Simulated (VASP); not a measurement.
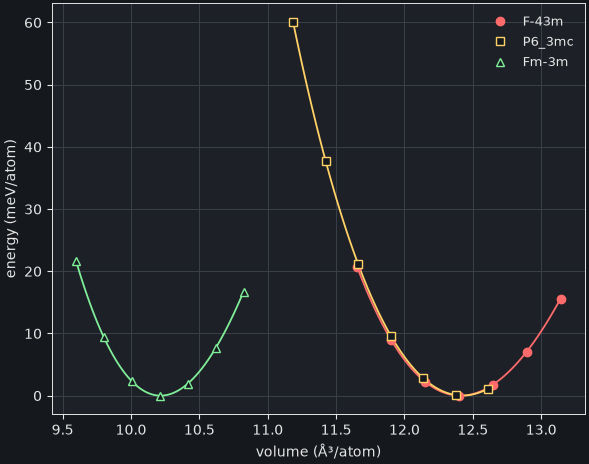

Plotted: energy against volume, with one curve for each structure, for ZnO. Each energy curve has its own zero, so the curves don't rank the structures.

How it was computed, with VASP 6.6.1: plane-wave DFT, no spin polarisation; energies at scaled volumes of the given cell, shape and fractions fixed, counted from the fit's minimum, third-order Birch-Murnaghan fit. Level: PBE.

```tsv
setting	value
occupations	Fermi–Dirac
smearing width	0.05 eV
potentials	VASP PAW PBE potentials, recommended
wave cutoff	520 eV
```

Settings that differ: F-43m: k mesh 10×10×10; P6_3mc: k mesh 9×9×5; Fm-3m: k mesh 11×11×11.

Cost: 24 timed runs behind this needed 7.5 s to 3.9 min of wall time each (median 15 s), on one MPI rank of Intel Xeon Platinum 8488C (Sapphire Rapids) or Intel Xeon Platinum 8559C (Emerald Rapids). Shared hosts.
